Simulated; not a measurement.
Crystal: Ta₂O₅, the geometry relaxed with DFT PBE, scalar-relativistic, plane waves, PAW.

```
Ta O
1.0
    12.92477    0.00000    0.00000
     0.00000    4.92498    0.00000
    -1.26967    0.00000    5.44688
Ta O
8 20
Direct
  0.14103 0.24667 0.76875
  0.35897 0.74667 0.73125
  0.35897 0.25333 0.23125
  0.14103 0.75333 0.26875
  0.64103 0.74667 0.76875
  0.85897 0.24667 0.73125
  0.85897 0.75333 0.23125
  0.64103 0.25333 0.26875
  0.00000 0.10984 0.75000
  0.00000 0.89016 0.25000
  0.38804 0.05039 0.51626
  0.11196 0.55039 0.98374
  0.11196 0.44961 0.48374
  0.38804 0.94961 0.01626
  0.29541 0.43171 0.87229
  0.20459 0.93171 0.62771
  0.20459 0.06829 0.12771
  0.29541 0.56829 0.37229
  0.50000 0.60984 0.75000
  0.50000 0.39016 0.25000
  0.88804 0.55039 0.51626
  0.61196 0.05039 0.98374
  0.61196 0.94961 0.48374
  0.88804 0.44961 0.01626
  0.79541 0.93171 0.87229
  0.70459 0.43171 0.62771
  0.70459 0.56829 0.12771
  0.79541 0.06829 0.37229
```

What does its first Brillouin zone look like, and which path through it is standard?

Answer. It has a base-centred monoclinic lattice (mC; extended symbol mC1). The zone is a truncated octahedron in its combinatorial type: 14 faces (6 with 4 edges, 8 with 6 edges), 36 edges, 24 vertices. Path: Γ–C | C₂–Y₂–Γ–M₂–D | D₂–A–Γ | L₂–Γ–V₂.

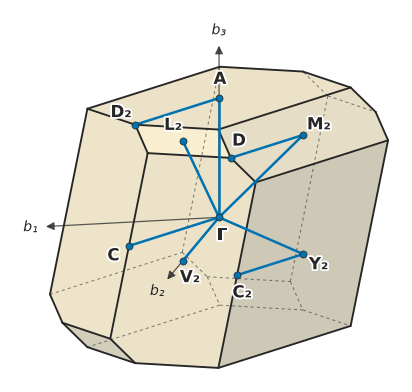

Labels and path follow the convention of Hinuma et al. (2017), as computed by seekpath; the arrows show the directions of the reciprocal primitive vectors b₁, b₂, b₃, in which coordinates are given; lengths include the factor 2π.

| point | k₁ | k₂ | k₃ | length of k (1/Å) |
| --- | --- | --- | --- | --- |
| Γ | 0 | 0 | 0 | 0.000 |
| Y₂ | −1/2 | 1/2 | 0 | 0.499 |
| A | 0 | 0 | 1/2 | 0.577 |
| M₂ | −1/2 | 1/2 | 1/2 | 0.672 |
| V₂ | 0 | 1/2 | 0 | 0.685 |
| L₂ | 0 | 1/2 | 1/2 | 0.858 |
| C | 0.288 | 0.288 | 0 | 0.736 |
| C₂ | −0.288 | 0.712 | 0 | 0.736 |
| D | −0.268 | 0.732 | 1/2 | 0.895 |
| D₂ | 0.268 | 0.268 | 1/2 | 0.895 |

Run time: the PBE cell relaxation behind this (14 atoms in its input) needed 1.9 min on one thread (processor not recorded). The program was a development build.
